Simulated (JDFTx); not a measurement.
**Geometry relaxation of Pb**

Pb (I4/mmm, 1 atom in the cell), computed with Kohn-Sham DFT of a periodic cell, PBEsol, PseudoDojo-SR-PBEsol-0.4.1-standard, no spin polarisation (JDFTx 1.7.0 (patched build)).

The structure derives from an entry of the Crystallography Open Database. It belongs to a series of runs on one base structure; here: relaxed cell strained by -0.01 in Voigt component 1.

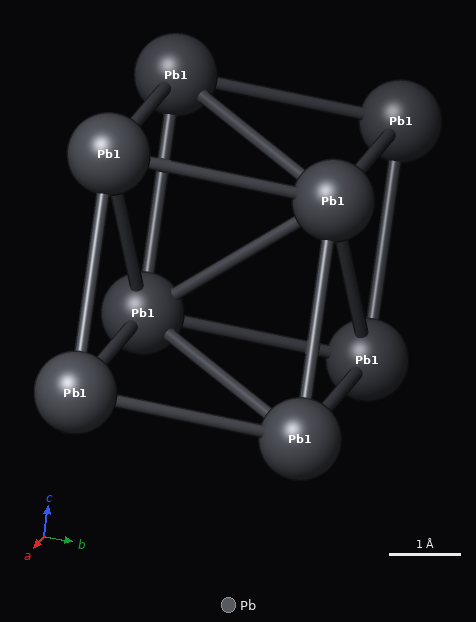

*The structure as given in the input (ball-and-stick view of the reduced cell, seen slightly off an axis; atoms are numbered from 1 in the order of the input).*

### Key numbers

| quantity | value |
| --- | --- |
| outcome | converged |
| space group (tolerance 0.01 Å) | I4/mmm (139) |
| electrons treated | 14 |
| free energy | −1642.6183 eV |
| Fermi energy | 11.424 eV |
| gap on the k-point mesh | none (metallic) |
| pressure | 0.51 GPa |
| final volume | 29.64 Å³ |
| largest force (length of the vector) | under 0.001 eV/Å |
| hardware | 1 thread of Arm Neoverse V2, 24 GiB of memory available, shared host |
| wall time | 26 s |
| peak memory | 0.08 GiB |

### Notes

Spin–orbit coupling is left out, which matters for Pb.

### Input file
```
lattice \
    0.0000000000     4.6109348971     4.6109348971 \
    4.6575099971     0.0000000000     4.6575099971 \
    4.6575099971     4.6575099971     0.0000000000
coords-type Lattice
ion Pb     0.0000000000     0.0000000000     0.0000000000 1

ion-species pseudo/Pb.upf
elec-cutoff 28
elec-ex-corr gga-PBEsol
kpoint-folding 9 9 9
elec-smearing Fermi 0.0018374661
elec-n-bands 13
electronic-SCF nIterations 100 energyDiffThreshold 1e-10
electronic-minimize nIterations 30 energyDiffThreshold 1e-7
forces-output-coords Cartesian
ionic-minimize nIterations 20 energyDiffThreshold 1e-8 knormThreshold 2e-5

dump-name run.$VAR
dump End Ecomponents EigStats BandEigs Kpoints Forces Stress
```

Command:
```bash
jdftx -c 1 -i Pb.in -o Pb.out
```

### Log
```
*************** JDFTx 1.7.0 (patched build) ***************

Input parsed successfully to the following command list (including defaults):
[... the input with its defaults ...]

---------- Setting up symmetries ----------

Non-trivial transmission matrix:
[   1   0   0  ]
[  -1   1   0  ]
[   0   0   1  ]
with reduced lattice vectors:
[     -4.610935      4.610935      4.610935  ]
[      4.657510      0.000000      4.657510  ]
[      0.000000      4.657510      0.000000  ]

Found 16 point-group symmetries of the bravais lattice
Found 16 space-group symmetries with basis
Applied RMS atom displacement 0 bohrs to make symmetries exact.

---------- Initializing the Grid ----------
R =
[            0      4.61093      4.61093  ]
[      4.65751            0      4.65751  ]
[      4.65751      4.65751            0  ]
unit cell volume = 200.044
G =
[  -0.681335   0.674522   0.674522  ]
[   0.681335  -0.674522   0.674522  ]
[   0.681335   0.674522  -0.674522  ]
Minimum fftbox size, Smin = [  32  32  32  ]
Chosen fftbox size, S = [  32  32  32  ]

---------- Exchange Correlation functional ----------
Initalized PBEsol GGA exchange.
Initalized PBEsol GGA correlation.

---------- Setting up pseudopotentials ----------
Width of ionic core gaussian charges (only for fluid interactions / plotting) set to 0

Reading pseudopotential file 'pseudo/Pb.upf':
  'Pb' pseudopotential, 'PBESOL' functional
  Generated using ONCVPSP code by D. R. Hamann
  14 valence electrons, 3 orbitals, 6 projectors, 1001 radial grid points, with lMax = 2
    5D    l: 2   occupation: 10.0   eigenvalue: -0.777665
    6S    l: 0   occupation:  2.0   eigenvalue: -0.444510
    6P    l: 1   occupation:  2.0   eigenvalue: -0.129233
  Core radius for overlap checks: 2.30 bohrs.

Initialized 1 species with 1 total atoms.

Folded 1 k-points by 9x9x9 to 729 k-points.

---------- Setting up k-points, bands, fillings ----------
Reduced to 75 k-points under symmetry.
Computing the number of bands and number of electrons
Calculating initial fillings.
nElectrons:  14.000000   nBands: 13   nStates: 75

----- Setting up reduced wavefunction bases (one per k-point) -----
average nbasis = 1415.752 , ideal nbasis = 1415.656

---------- Setting up ewald sum ----------
Optimum gaussian width for ewald sums = 2.366464 bohr.
Real space sum over 2197 unit cells with max indices [  6  6  6  ]
Reciprocal space sum over 2197 terms with max indices [  6  6  6  ]

---------- Allocating electronic variables ----------
Initializing wave functions:  linear combination of atomic orbitals
Note: number of bands (13) exceeds available atomic orbitals (9)
Pb pseudo-atom occupations:   s ( 2 )  p ( 2 )  d ( 10 )
	FillingsUpdate:  mu: +0.426823188  nElectrons: 14.000000
LCAOMinimize: Iter:   0  F: -60.3551295164231973  |grad|_K:  1.121e-04  alpha:  1.000e+00
	FillingsUpdate:  mu: +0.427116105  nElectrons: 14.000000
LCAOMinimize: Iter:   1  F: -60.3551935193390889  |grad|_K:  8.469e-07  alpha:  8.071e-01  linmin: -7.117e-02  cgtest:  5.174e-01
LCAOMinimize: Encountered beta<0, resetting CG.
	FillingsUpdate:  mu: +0.427117717  nElectrons: 14.000000
LCAOMinimize: Iter:   2  F: -60.3551935236395138  |grad|_K:  7.833e-08  alpha:  9.459e-01  linmin: -1.002e-03  cgtest:  3.076e-03
	FillingsUpdate:  mu: +0.427117548  nElectrons: 14.000000
LCAOMinimize: Iter:   3  F: -60.3551935236728170  |grad|_K:  1.871e-09  alpha:  8.711e-01  linmin:  9.476e-02  cgtest: -6.629e-01
LCAOMinimize: Converged (|Delta F|<1.000000e-06 for 2 iters).

-------- Electronic minimization -----------
Will mix electronic density at each iteration.
	FillingsUpdate:  mu: +0.427117548  nElectrons: 14.000000
	FillingsUpdate:  mu: +0.420059240  nElectrons: 14.000000
SCF: Cycle:  0   F: -60.365050156089076   dF: -9.857e-03   |Residual|: 5.195e-03   |deigs|: 3.204e-01
	FillingsUpdate:  mu: +0.419902410  nElectrons: 14.000000
SCF: Cycle:  1   F: -60.365105656654023   dF: -5.550e-05   |Residual|: 2.743e-03   |deigs|: 4.323e-03
	FillingsUpdate:  mu: +0.419800628  nElectrons: 14.000000
SCF: Cycle:  2   F: -60.365109936397509   dF: -4.280e-06   |Residual|: 8.408e-04   |deigs|: 8.245e-04
	FillingsUpdate:  mu: +0.419805786  nElectrons: 14.000000
SCF: Cycle:  3   F: -60.365110314310513   dF: -3.779e-07   |Residual|: 1.521e-04   |deigs|: 2.507e-04
	FillingsUpdate:  mu: +0.419805979  nElectrons: 14.000000
SCF: Cycle:  4   F: -60.365110391969452   dF: -7.766e-08   |Residual|: 9.958e-05   |deigs|: 1.544e-04
	FillingsUpdate:  mu: +0.419810539  nElectrons: 14.000000
SCF: Cycle:  5   F: -60.365110405028432   dF: -1.306e-08   |Residual|: 4.654e-05   |deigs|: 2.099e-04
	FillingsUpdate:  mu: +0.419810987  nElectrons: 14.000000
SCF: Cycle:  6   F: -60.365110409066489   dF: -4.038e-09   |Residual|: 1.355e-05   |deigs|: 1.869e-04
	FillingsUpdate:  mu: +0.419811288  nElectrons: 14.000000
SCF: Cycle:  7   F: -60.365110409686899   dF: -6.204e-10   |Residual|: 7.079e-06   |deigs|: 9.239e-05
	FillingsUpdate:  mu: +0.419811168  nElectrons: 14.000000
SCF: Cycle:  8   F: -60.365110409843396   dF: -1.565e-10   |Residual|: 3.719e-06   |deigs|: 7.543e-05
	FillingsUpdate:  mu: +0.419811169  nElectrons: 14.000000
SCF: Cycle:  9   F: -60.365110409864421   dF: -2.102e-11   |Residual|: 5.374e-06   |deigs|: 8.916e-05
	FillingsUpdate:  mu: +0.419811127  nElectrons: 14.000000
SCF: Cycle: 10   F: -60.365110409886213   dF: -2.179e-11   |Residual|: 1.039e-06   |deigs|: 1.220e-04
SCF: Converged (|Delta E|<1.000000e-10 for 2 iters).

Setting wave functions to eigenvectors of Hamiltonian

# Stress tensor in Cartesian coordinates [Eh/a0^3]:
[ -2.27827e-05            0            0  ]
[            0 -1.48219e-05            0  ]
[            0            0 -1.48219e-05  ]

# Ionic positions in lattice coordinates:
ion Pb   0.000000000000000   0.000000000000000   0.000000000000000 1

# Forces in Cartesian coordinates:
force Pb  -0.000000000000000   0.000000000000000  -0.000000000000000 1

# Energy components:
   Eewald =      -48.3974924221094724
       EH =       12.3782510352243467
     Eloc =      -34.5898437067003499
      Enl =      -14.3071853744403743
      Exc =      -19.8186797737211435
 Exc_core =        9.9051013929890104
       KE =       34.4648496770258319
-------------------------------------
     Etot =      -60.3649991717321583
       TS =        0.0001112381540555
-------------------------------------
        F =      -60.3651104098862135

IonicMinimize: Iter:   0  F: -60.365110409886213  |grad|_K:  0.000e+00
IonicMinimize: Converged (|grad|_K<2.000000e-05).

#--- Lowdin population analysis ---
# oxidation-state Pb +0.021

Dumping 'run.eigStats' ...
	eMin: -0.206746 at state 70 ( [ +0.444444 +0.000000 +0.444444 ] spin 0 )
	HOMO: +0.418509 at state 54 ( [ +0.222222 +0.333333 -0.444444 ] spin 0 )
	mu  : +0.419811
	LUMO: +0.419835 at state 67 ( [ +0.333333 +0.111111 -0.222222 ] spin 0 )
	eMax: +1.185405 at state 23 ( [ +0.000000 +0.444444 +0.444444 ] spin 0 )
	HOMO-LUMO gap: +0.001326
	Optical gap  : +0.051212 at state 42 ( [ +0.111111 +0.333333 -0.222222 ] spin 0 )
Done!
```
